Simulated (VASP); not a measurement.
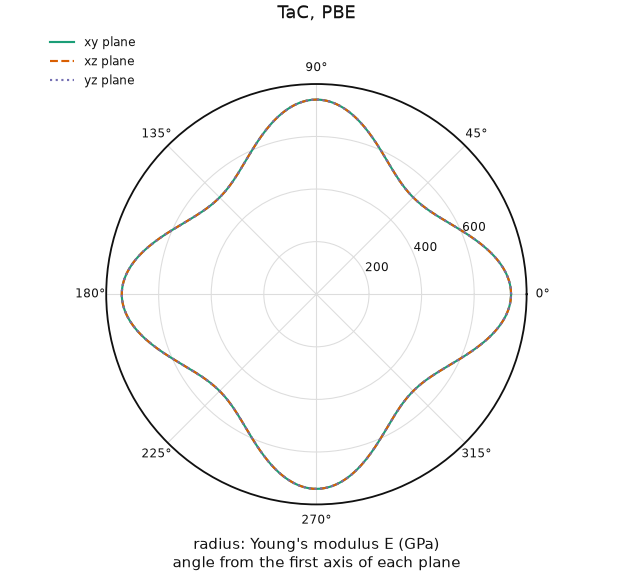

Plotted: Young's modulus as a function of direction in the xy, xz and yz planes for TaC, space group Fm-3m (No. 225).

Starting cell:
```
CELL_PARAMETERS angstrom
0.00000 2.23952 2.23952
2.23952 0.00000 2.23952
2.23952 2.23952 0.00000
ATOMIC_POSITIONS crystal
Ta 0.00000 0.00000 0.00000
C 0.50000 0.50000 0.50000
```

How it was computed, with VASP 6.6.1: plane-wave DFT, no spin polarisation; elastic constants in Voigt order on the axes of the given cell. Level: PBE.

```json
{"setting": "k mesh", "value": "16×16×16"}
{"setting": "occupations", "value": "Gaussian"}
{"setting": "smearing width", "value": "0.1 eV"}
{"setting": "potentials", "value": "VASP PAW PBE potentials, recommended"}
{"setting": "wave cutoff", "value": "520 eV"}
```

This calculation gives: bulk modulus 324.7 GPa, shear modulus 236.4 GPa, least Young's modulus over all directions 473.8 GPa and largest 740.2 GPa.

Now Ta is replaced by Nb on all its sites, which gives NbC in the same structure (cell of 11.26 Å³/atom against 11.23). Predict the effect.

The bulk modulus falls from 324.7 to 301.1 GPa (−7.3 %), the shear modulus falls from 236.4 to 201.2 GPa (−15 %), the least Young's modulus over all directions falls from 473.8 to 417.7 GPa (−12 %) and the largest falls from 740.2 to 625.3 GPa (−16 %).

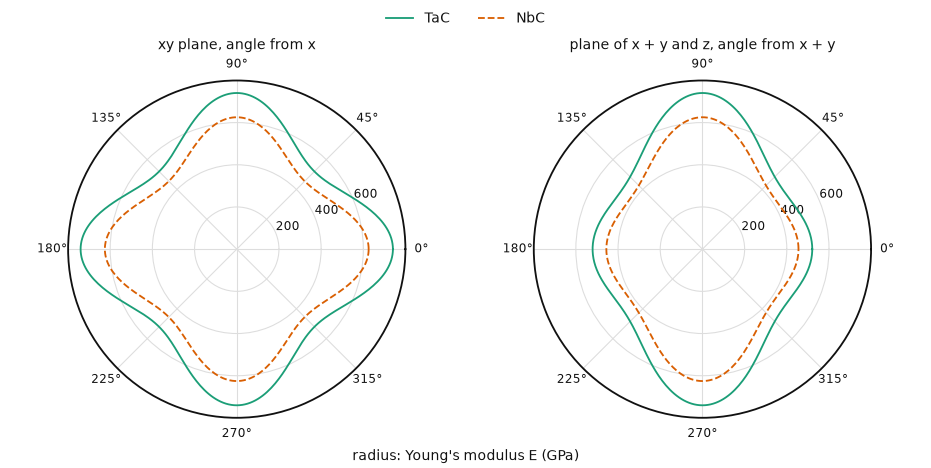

The two results together.

Time and hardware: of two timed runs behind this (PBE single point; inputs of 2 atoms), the shorter needed 17 min of wall time and the longer 54 min, on one MPI rank of Intel Xeon 6975P-C (Granite Rapids) or Intel Xeon Platinum 8488C (Sapphire Rapids). Launch command: `mpirun -np 1 vasp_std > vasp.out`. The hosts were shared with other jobs.
